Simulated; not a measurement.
Geometry relaxation of In₂O₃ (part 3 of 3)

In₂O₃ (Ia-3, 40 atoms in the cell); DFT PBEsol, scalar-relativistic, plane waves, PAW, no spin polarisation; cutoff 420 eV, 4×4×4 k-mesh, Gaussian smearing of 0.1 eV. The structure derives from an entry of the Crystallography Open Database.

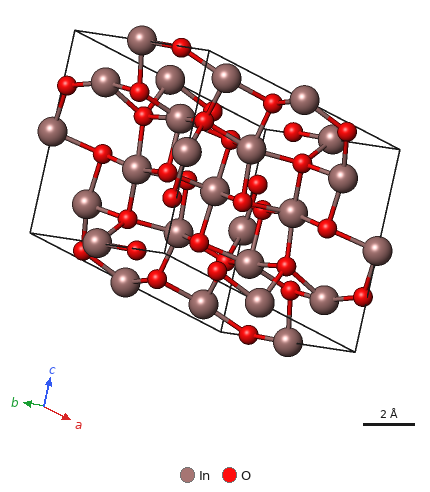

*The geometry at step 3 of the log (ball-and-stick view of the cell of the calculation, seen at an oblique angle).*

Output, continued:
```
--- Relaxed structure (4 steps of the walk, 4 accepted, 1 SCFs on fresh bases) ---
  F+E_penalty+E_count = -101871.32041669 eV   max|allowed force component| = 1.296e-2 eV/Å   (the final SCF, on the basis selected at the relaxed cell)
  cell:  # Å, volume = 523.7510 Å³
    - [-5.077948613525774, 5.077948613525774, 5.077948613525774]
    - [5.077948613525774, -5.077948613525774, 5.077948613525774]
    - [5.077948613525774, 5.077948613525774, -5.077948613525774]
  atoms:
    - { symbol: In, position: [0.25, 0.21592915182343414, 0.9659291518234341] }
    - { symbol: In, position: [0.75, 0.284070848176566, 0.534070848176566] }
    - { symbol: In, position: [0.9659291518234341, 0.25, 0.21592915182343414] }
    - { symbol: In, position: [0.5340708481765661, 0.7500000000000001, 0.2840708481765661] }
    - { symbol: In, position: [0.21592915182343414, 0.9659291518234341, 0.25] }
    - { symbol: In, position: [0.2840708481765661, 0.5340708481765661, 0.75] }
    - { symbol: In, position: [0.7500000000000001, 0.7840708481765661, 0.034070848176566026] }
    - { symbol: In, position: [0.24999999999999994, 0.715929151823434, 0.46592915182343403] }
    - { symbol: In, position: [0.03407084817656601, 0.75, 0.784070848176566] }
    - { symbol: In, position: [0.46592915182343403, 0.25, 0.7159291518234341] }
    - { symbol: In, position: [0.7840708481765661, 0.03407084817656606, 0.75] }
    - { symbol: In, position: [0.7159291518234341, 0.46592915182343403, 0.25] }
    - { symbol: In, position: [0.5, 0.5, 0.5] }
    - { symbol: In, position: [0.5, 0.0, 0.0] }
    - { symbol: In, position: [0.0, 0.5, 0.0] }
    - { symbol: In, position: [0.0, 0.0, 0.5] }
    - { symbol: O, position: [0.5365764595885048, 0.7722298827374452, 0.5445998954515059] }
    - { symbol: O, position: [0.7276299872859394, 0.9919765641369989, 0.9554001045484941] }
    - { symbol: O, position: [0.9634235404114952, 0.5080234358630011, 0.23565342314894044] }
    - { symbol: O, position: [0.7723700127140607, 0.7277701172625549, 0.26434657685105956] }
    - { symbol: O, position: [0.5445998954515059, 0.5365764595885048, 0.7722298827374452] }
    - { symbol: O, position: [0.9554001045484942, 0.7276299872859394, 0.9919765641369989] }
    - { symbol: O, position: [0.23565342314894044, 0.9634235404114951, 0.508023435863001] }
    - { symbol: O, position: [0.26434657685105956, 0.7723700127140607, 0.7277701172625549] }
    - { symbol: O, position: [0.7722298827374452, 0.5445998954515059, 0.5365764595885048] }
    - { symbol: O, position: [0.9919765641369989, 0.9554001045484941, 0.7276299872859393] }
    - { symbol: O, position: [0.508023435863001, 0.23565342314894044, 0.9634235404114951] }
    - { symbol: O, position: [0.7277701172625549, 0.2643465768510596, 0.7723700127140607] }
    - { symbol: O, position: [0.46342354041149525, 0.2277701172625548, 0.4554001045484941] }
    - { symbol: O, position: [0.2723700127140607, 0.008023435863001041, 0.04459989545150582] }
    - { symbol: O, position: [0.03657645958850475, 0.49197656413699886, 0.7643465768510596] }
    - { symbol: O, position: [0.22762998728593933, 0.2722298827374452, 0.7356534231489404] }
    - { symbol: O, position: [0.4554001045484941, 0.46342354041149525, 0.2277701172625548] }
    - { symbol: O, position: [0.04459989545150582, 0.2723700127140607, 0.008023435863001041] }
    - { symbol: O, position: [0.7643465768510596, 0.03657645958850472, 0.49197656413699886] }
    - { symbol: O, position: [0.7356534231489404, 0.22762998728593925, 0.27222988273744525] }
    - { symbol: O, position: [0.2277701172625548, 0.4554001045484941, 0.46342354041149525] }
    - { symbol: O, position: [0.008023435863001055, 0.04459989545150579, 0.27237001271406064] }
    - { symbol: O, position: [0.49197656413699886, 0.7643465768510596, 0.03657645958850472] }
    - { symbol: O, position: [0.2722298827374453, 0.7356534231489404, 0.2276299872859393] }
```

Trajectory as extended XYZ (Å, eV, eV/Å), 5 frames, from step=1 to step=5:
```
40
Lattice="-5.0700 5.0700 5.0700 5.0700 -5.0700 5.0700 5.0700 5.0700 -5.0700" Properties=species:S:1:pos:R:3:forces:R:3 step=1 energy=-101869.67765 pressure_GPa=3.41
In    4.7658    5.0700   -2.5350    0.5906   0.0000   0.0000
In    0.3042    5.0700    2.5350   -0.5906   0.0000   0.0000
In   -2.5350    4.7658    5.0700    0.0000   0.5906   0.0000
In    2.5350    0.3042    5.0700    0.0000  -0.5906   0.0000
In    5.0700   -2.5350    4.7658    0.0000   0.0000   0.5906
In    5.0700    2.5350    0.3042    0.0000   0.0000  -0.5906
In    0.3042    0.0000    7.6050   -0.5906   0.0000   0.0000
In    4.7658    0.0000    2.5350    0.5906   0.0000   0.0000
In    7.6050    0.3042    0.0000    0.0000  -0.5906   0.0000
In    2.5350    4.7658    0.0000    0.0000   0.5906   0.0000
In    0.0000    7.6050    0.3042    0.0000   0.0000  -0.5906
In    0.0000    2.5350    4.7658    0.0000   0.0000   0.5906
In    2.5350    2.5350    2.5350    0.0000   0.0000   0.0000
In   -2.5350    2.5350    2.5350    0.0000   0.0000   0.0000
In    2.5350   -2.5350    2.5350    0.0000   0.0000   0.0000
In    2.5350    2.5350   -2.5350    0.0000   0.0000   0.0000
O     3.9039    1.4703    3.8532    0.7921   1.0317   0.2201
O     6.2361    3.5997    3.8532   -0.7921  -1.0317   0.2201
O    -1.1661    3.5997    6.2868    0.7921  -1.0317  -0.2201
O     1.1661    1.4703    6.2868   -0.7921   1.0317  -0.2201
O     3.8532    3.9039    1.4703    0.2201   0.7921   1.0317
O     3.8532    6.2361    3.5997    0.2201  -0.7921  -1.0317
O     6.2868   -1.1661    3.5997   -0.2201   0.7921  -1.0317
O     6.2868    1.1661    1.4703   -0.2201  -0.7921   1.0317
O     1.4703    3.8532    3.9039    1.0317   0.2201   0.7921
O     3.5997    3.8532    6.2361   -1.0317   0.2201  -0.7921
O     3.5997    6.2868   -1.1661   -1.0317  -0.2201   0.7921
O     1.4703    6.2868    1.1661    1.0317  -0.2201  -0.7921
O     1.1661    3.5997    1.2168   -0.7921  -1.0317  -0.2201
O    -1.1661    1.4703    1.2168    0.7921   1.0317  -0.2201
O     6.2361    1.4703   -1.2168   -0.7921   1.0317   0.2201
O     3.9039    3.5997   -1.2168    0.7921  -1.0317   0.2201
O     1.2168    1.1661    3.5997   -0.2201  -0.7921  -1.0317
O     1.2168   -1.1661    1.4703   -0.2201   0.7921   1.0317
O    -1.2168    6.2361    1.4703    0.2201  -0.7921   1.0317
O    -1.2168    3.9039    3.5997    0.2201   0.7921  -1.0317
O     3.5997    1.2168    1.1661   -1.0317  -0.2201  -0.7921
O     1.4703    1.2168   -1.1661    1.0317  -0.2201   0.7921
O     1.4703   -1.2168    6.2361    1.0317   0.2201  -0.7921
O     3.5997   -1.2168    3.9039   -1.0317   0.2201   0.7921
40
Lattice="-5.0828 5.0828 5.0828 5.0828 -5.0828 5.0828 5.0828 5.0828 -5.0828" Properties=species:S:1:pos:R:3:forces:R:3 step=2 energy=-101870.99564 pressure_GPa=-0.72
In    4.6675    5.0828   -2.5414    0.4959   0.0000   0.0000
In    0.4153    5.0828    2.5414   -0.4959   0.0000   0.0000
In   -2.5414    4.6675    5.0828    0.0000   0.4959   0.0000
In    2.5414    0.4153    5.0828    0.0000  -0.4959   0.0000
In    5.0828   -2.5414    4.6675    0.0000   0.0000   0.4959
In    5.0828    2.5414    0.4153    0.0000   0.0000  -0.4959
In    0.4153    0.0000    7.6242   -0.4959   0.0000   0.0000
In    4.6675    0.0000    2.5414    0.4959   0.0000   0.0000
In    7.6242    0.4153    0.0000    0.0000  -0.4959   0.0000
In    2.5414    4.6675    0.0000    0.0000   0.4959   0.0000
In    0.0000    7.6242    0.4153    0.0000   0.0000  -0.4959
In    0.0000    2.5414    4.6675    0.0000   0.0000   0.4959
In    2.5414    2.5414    2.5414    0.0000   0.0000   0.0000
In   -2.5414    2.5414    2.5414    0.0000   0.0000   0.0000
In    2.5414   -2.5414    2.5414    0.0000   0.0000   0.0000
In    2.5414    2.5414   -2.5414    0.0000   0.0000   0.0000
O     3.9878    1.6004    3.8886   -0.2175  -0.1140   0.0655
O     6.1778    3.4824    3.8886    0.2175   0.1140   0.0655
O    -1.0950    3.4824    6.2770   -0.2175   0.1140  -0.0655
O     1.0950    1.6004    6.2770    0.2175  -0.1140  -0.0655
O     3.8886    3.9878    1.6004    0.0655  -0.2175  -0.1140
O     3.8886    6.1778    3.4824    0.0655   0.2175   0.1140
O     6.2770   -1.0950    3.4824   -0.0655  -0.2175   0.1140
O     6.2770    1.0950    1.6004   -0.0655   0.2175  -0.1140
O     1.6004    3.8886    3.9878   -0.1140   0.0655  -0.2175
O     3.4824    3.8886    6.1778    0.1140   0.0655   0.2175
O     3.4824    6.2770   -1.0950    0.1140  -0.0655  -0.2175
O     1.6004    6.2770    1.0950   -0.1140  -0.0655   0.2175
O     1.0950    3.4824    1.1942    0.2175   0.1140  -0.0655
O    -1.0950    1.6004    1.1942   -0.2175  -0.1140  -0.0655
O     6.1778    1.6004   -1.1942    0.2175  -0.1140   0.0655
O     3.9878    3.4824   -1.1942   -0.2175   0.1140   0.0655
O     1.1942    1.0950    3.4824   -0.0655   0.2175   0.1140
O     1.1942   -1.0950    1.6004   -0.0655  -0.2175  -0.1140
O    -1.1942    6.1778    1.6004    0.0655   0.2175  -0.1140
O    -1.1942    3.9878    3.4824    0.0655  -0.2175   0.1140
O     3.4824    1.1942    1.0950    0.1140  -0.0655   0.2175
O     1.6004    1.1942   -1.0950   -0.1140  -0.0655  -0.2175
O     1.6004   -1.1942    6.1778   -0.1140   0.0655   0.2175
O     3.4824   -1.1942    3.9878    0.1140   0.0655  -0.2175
40
Lattice="-5.0845 5.0845 5.0845 5.0845 -5.0845 5.0845 5.0845 5.0845 -5.0845" Properties=species:S:1:pos:R:3:forces:R:3 step=3 energy=-101871.26569 pressure_GPa=-0.33
In    4.7206    5.0845   -2.5423    0.2555   0.0000   0.0000
In    0.3639    5.0845    2.5423   -0.2555   0.0000   0.0000
In   -2.5423    4.7206    5.0845    0.0000   0.2555   0.0000
In    2.5423    0.3639    5.0845    0.0000  -0.2555   0.0000
In    5.0845   -2.5423    4.7206    0.0000   0.0000   0.2555
In    5.0845    2.5423    0.3639    0.0000   0.0000  -0.2555
In    0.3639    0.0000    7.6268   -0.2555   0.0000   0.0000
In    4.7206    0.0000    2.5423    0.2555   0.0000   0.0000
In    7.6268    0.3639    0.0000    0.0000  -0.2555   0.0000
In    2.5423    4.7206    0.0000    0.0000   0.2555   0.0000
In    0.0000    7.6268    0.3639    0.0000   0.0000  -0.2555
In    0.0000    2.5423    4.7206    0.0000   0.0000   0.2555
In    2.5423    2.5423    2.5423    0.0000   0.0000   0.0000
In   -2.5423    2.5423    2.5423    0.0000   0.0000   0.0000
In    2.5423   -2.5423    2.5423    0.0000   0.0000   0.0000
In    2.5423    2.5423   -2.5423    0.0000   0.0000   0.0000
O     3.9675    1.5686    3.8823    0.0391   0.0887   0.0871
O     6.2015    3.5159    3.8823   -0.0391  -0.0887   0.0871
O    -1.1170    3.5159    6.2868    0.0391  -0.0887  -0.0871
O     1.1170    1.5686    6.2868   -0.0391   0.0887  -0.0871
O     3.8823    3.9675    1.5686    0.0871   0.0391   0.0887
O     3.8823    6.2015    3.5159    0.0871  -0.0391  -0.0887
O     6.2868   -1.1170    3.5159   -0.0871   0.0391  -0.0887
O     6.2868    1.1170    1.5686   -0.0871  -0.0391   0.0887
O     1.5686    3.8823    3.9675    0.0887   0.0871   0.0391
O     3.5159    3.8823    6.2015   -0.0887   0.0871  -0.0391
O     3.5159    6.2868   -1.1170   -0.0887  -0.0871   0.0391
O     1.5686    6.2868    1.1170    0.0887  -0.0871  -0.0391
O     1.1170    3.5159    1.2023   -0.0391  -0.0887  -0.0871
O    -1.1170    1.5686    1.2023    0.0391   0.0887  -0.0871
O     6.2015    1.5686   -1.2023   -0.0391   0.0887   0.0871
O     3.9675    3.5159   -1.2023    0.0391  -0.0887   0.0871
O     1.2023    1.1170    3.5159   -0.0871  -0.0391  -0.0887
O     1.2023   -1.1170    1.5686   -0.0871   0.0391   0.0887
O    -1.2023    6.2015    1.5686    0.0871  -0.0391   0.0887
O    -1.2023    3.9675    3.5159    0.0871   0.0391  -0.0887
O     3.5159    1.2023    1.1170   -0.0887  -0.0871  -0.0391
O     1.5686    1.2023   -1.1170    0.0887  -0.0871   0.0391
O     1.5686   -1.2023    6.2015    0.0887   0.0871  -0.0391
O     3.5159   -1.2023    3.9675   -0.0887   0.0871   0.0391
40
Lattice="-5.0779 5.0779 5.0779 5.0779 -5.0779 5.0779 5.0779 5.0779 -5.0779" Properties=species:S:1:pos:R:3:forces:R:3 step=4 energy=-101871.30967 pressure_GPa=0.26
In    4.7319    5.0779   -2.5390    0.0132   0.0000   0.0000
In    0.3460    5.0779    2.5390   -0.0132   0.0000   0.0000
In   -2.5390    4.7319    5.0779    0.0000   0.0132   0.0000
In    2.5390    0.3460    5.0779    0.0000  -0.0132   0.0000
In    5.0779   -2.5390    4.7319    0.0000   0.0000   0.0132
In    5.0779    2.5390    0.3460    0.0000   0.0000  -0.0132
In    0.3460    0.0000    7.6169   -0.0132   0.0000   0.0000
In    4.7319    0.0000    2.5390    0.0132   0.0000   0.0000
In    7.6169    0.3460    0.0000    0.0000  -0.0132   0.0000
In    2.5390    4.7319    0.0000    0.0000   0.0132   0.0000
In    0.0000    7.6169    0.3460    0.0000   0.0000  -0.0132
In    0.0000    2.5390    4.7319    0.0000   0.0000   0.0132
In    2.5390    2.5390    2.5390    0.0000   0.0000   0.0000
In   -2.5390    2.5390    2.5390    0.0000   0.0000   0.0000
In    2.5390   -2.5390    2.5390    0.0000   0.0000   0.0000
In    2.5390    2.5390   -2.5390    0.0000   0.0000   0.0000
O     3.9621    1.5688    3.8806   -0.0054   0.0087  -0.0017
O     6.1938    3.5091    3.8806    0.0054  -0.0087  -0.0017
O    -1.1159    3.5091    6.2753   -0.0054  -0.0087   0.0017
O     1.1159    1.5688    6.2753    0.0054   0.0087   0.0017
O     3.8806    3.9621    1.5688   -0.0017  -0.0054   0.0087
O     3.8806    6.1938    3.5091   -0.0017   0.0054  -0.0087
O     6.2753   -1.1159    3.5091    0.0017  -0.0054  -0.0087
O     6.2753    1.1159    1.5688    0.0017   0.0054   0.0087
O     1.5688    3.8806    3.9621    0.0087  -0.0017  -0.0054
O     3.5091    3.8806    6.1938   -0.0087  -0.0017   0.0054
O     3.5091    6.2753   -1.1159   -0.0087   0.0017  -0.0054
O     1.5688    6.2753    1.1159    0.0087   0.0017   0.0054
O     1.1159    3.5091    1.1973    0.0054  -0.0087   0.0017
O    -1.1159    1.5688    1.1973   -0.0054   0.0087   0.0017
O     6.1938    1.5688   -1.1973    0.0054   0.0087  -0.0017
O     3.9621    3.5091   -1.1973   -0.0054  -0.0087  -0.0017
O     1.1973    1.1159    3.5091    0.0017   0.0054  -0.0087
O     1.1973   -1.1159    1.5688    0.0017  -0.0054   0.0087
O    -1.1973    6.1938    1.5688   -0.0017   0.0054   0.0087
O    -1.1973    3.9621    3.5091   -0.0017  -0.0054  -0.0087
O     3.5091    1.1973    1.1159   -0.0087   0.0017   0.0054
O     1.5688    1.1973   -1.1159    0.0087   0.0017  -0.0054
O     1.5688   -1.1973    6.1938    0.0087  -0.0017   0.0054
O     3.5091   -1.1973    3.9621   -0.0087  -0.0017  -0.0054
40
Lattice="-5.0779 5.0779 5.0779 5.0779 -5.0779 5.0779 5.0779 5.0779 -5.0779" Properties=species:S:1:pos:R:3:forces:R:3 step=5 energy=-101871.32042 pressure_GPa=0.28
In    4.7319    5.0779   -2.5390    0.0130   0.0000   0.0000
In    0.3460    5.0779    2.5390   -0.0130   0.0000   0.0000
In   -2.5390    4.7319    5.0779    0.0000   0.0130   0.0000
In    2.5390    0.3460    5.0779    0.0000  -0.0130   0.0000
In    5.0779   -2.5390    4.7319    0.0000   0.0000   0.0130
In    5.0779    2.5390    0.3460    0.0000   0.0000  -0.0130
In    0.3460    0.0000    7.6169   -0.0130   0.0000   0.0000
In    4.7319    0.0000    2.5390    0.0130   0.0000   0.0000
In    7.6169    0.3460    0.0000    0.0000  -0.0130   0.0000
In    2.5390    4.7319    0.0000    0.0000   0.0130   0.0000
In    0.0000    7.6169    0.3460    0.0000   0.0000  -0.0130
In    0.0000    2.5390    4.7319    0.0000   0.0000   0.0130
In    2.5390    2.5390    2.5390    0.0000   0.0000   0.0000
In   -2.5390    2.5390    2.5390    0.0000   0.0000   0.0000
In    2.5390   -2.5390    2.5390    0.0000   0.0000   0.0000
In    2.5390    2.5390   -2.5390    0.0000   0.0000   0.0000
O     3.9621    1.5688    3.8806   -0.0054   0.0087  -0.0017
O     6.1938    3.5091    3.8806    0.0054  -0.0087  -0.0017
O    -1.1159    3.5091    6.2753   -0.0054  -0.0087   0.0017
O     1.1159    1.5688    6.2753    0.0054   0.0087   0.0017
O     3.8806    3.9621    1.5688   -0.0017  -0.0054   0.0087
O     3.8806    6.1938    3.5091   -0.0017   0.0054  -0.0087
O     6.2753   -1.1159    3.5091    0.0017  -0.0054  -0.0087
O     6.2753    1.1159    1.5688    0.0017   0.0054   0.0087
O     1.5688    3.8806    3.9621    0.0087  -0.0017  -0.0054
O     3.5091    3.8806    6.1938   -0.0087  -0.0017   0.0054
O     3.5091    6.2753   -1.1159   -0.0087   0.0017  -0.0054
O     1.5688    6.2753    1.1159    0.0087   0.0017   0.0054
O     1.1159    3.5091    1.1973    0.0054  -0.0087   0.0017
O    -1.1159    1.5688    1.1973   -0.0054   0.0087   0.0017
O     6.1938    1.5688   -1.1973    0.0054   0.0087  -0.0017
O     3.9621    3.5091   -1.1973   -0.0054  -0.0087  -0.0017
O     1.1973    1.1159    3.5091    0.0017   0.0054  -0.0087
O     1.1973   -1.1159    1.5688    0.0017  -0.0054   0.0087
O    -1.1973    6.1938    1.5688   -0.0017   0.0054   0.0087
O    -1.1973    3.9621    3.5091   -0.0017  -0.0054  -0.0087
O     3.5091    1.1973    1.1159   -0.0087   0.0017   0.0054
O     1.5688    1.1973   -1.1159    0.0087   0.0017  -0.0054
O     1.5688   -1.1973    6.1938    0.0087  -0.0017   0.0054
O     3.5091   -1.1973    3.9621   -0.0087  -0.0017  -0.0054
```

Summary:

| quantity | value |
| --- | --- |
| outcome | converged |
| space group (tolerance 0.01 Å) | Ia-3 (206) |
| electrons treated | 352 |
| free energy | −101871.3204 eV |
| Fermi energy | 9.022 eV |
| gap on the k-point mesh | 1.05 eV |
| pressure | 0.28 GPa |
| final volume | 523.75 Å³ |
| largest force (length of the vector) at the end | 0.013 eV/Å |
| final cell | a = 8.795 Å, b = 8.795 Å, c = 8.795 Å, α = 109.47°, β = 109.47°, γ = 109.47° |
| wall time | 37 s (CPU time 4.4 min) |
| peak memory | 4.1 GiB |

Hardware: 8 threads of Intel Xeon Platinum 8488C (Sapphire Rapids). The host was shared, and the program was a development build.
